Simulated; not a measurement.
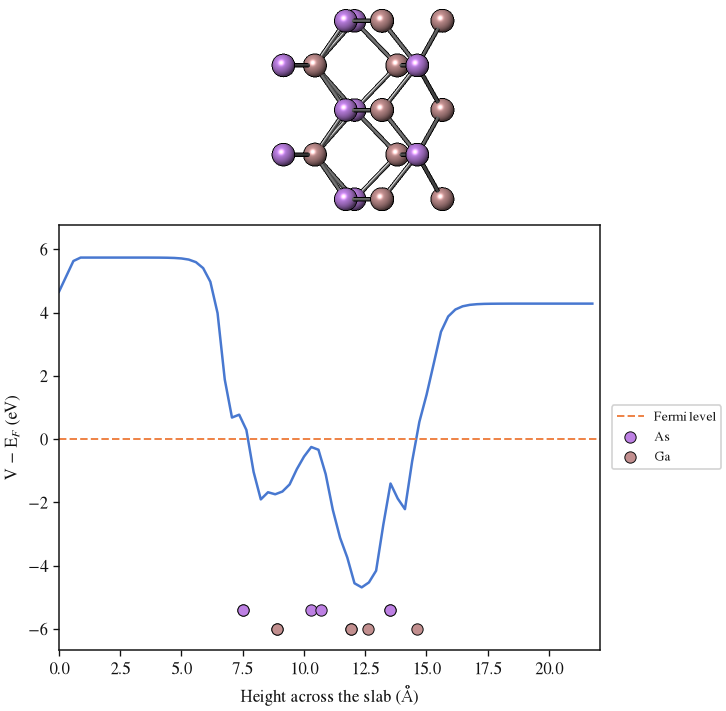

Plane-averaged electrostatic potential energy of an electron across the slab; circles at the bottom mark the heights of the atoms (positions after relaxation). The structure is drawn too. System: a (100) slab cut from GaAs (F-43m), ended by Ga above and As below, 12 atoms in the cell, upper atoms moved at random (sigma 0.25 A), then relaxed. Method: DFT PBEsol, scalar-relativistic, plane waves, PAW, no spin polarisation, 5×9×1 k mesh, Gaussian smearing of 0.05 eV.

The work function is 4.28 eV at the right face and 5.74 eV at the left. The vacuum level is 1.45 eV higher at the left than at the right, so the slab carries a dipole along its normal; the ramp in the vacuum, at or near the edge of the plot, is the dipole correction that keeps each side flat. Atoms held fixed in the relaxation can make the faces differ, or add to their difference. The outermost atoms are 7.1 Å apart, which leaves 14.9 Å of vacuum in a cell 22.1 Å high.

Time and hardware: the PBEsol relaxation behind this (12 atoms in its input) needed 8.3 min of wall time on 4 threads of Intel Xeon 6975P-C (Granite Rapids), with a peak memory of 2.5 GiB. The host was shared with other jobs. The program was a development build.
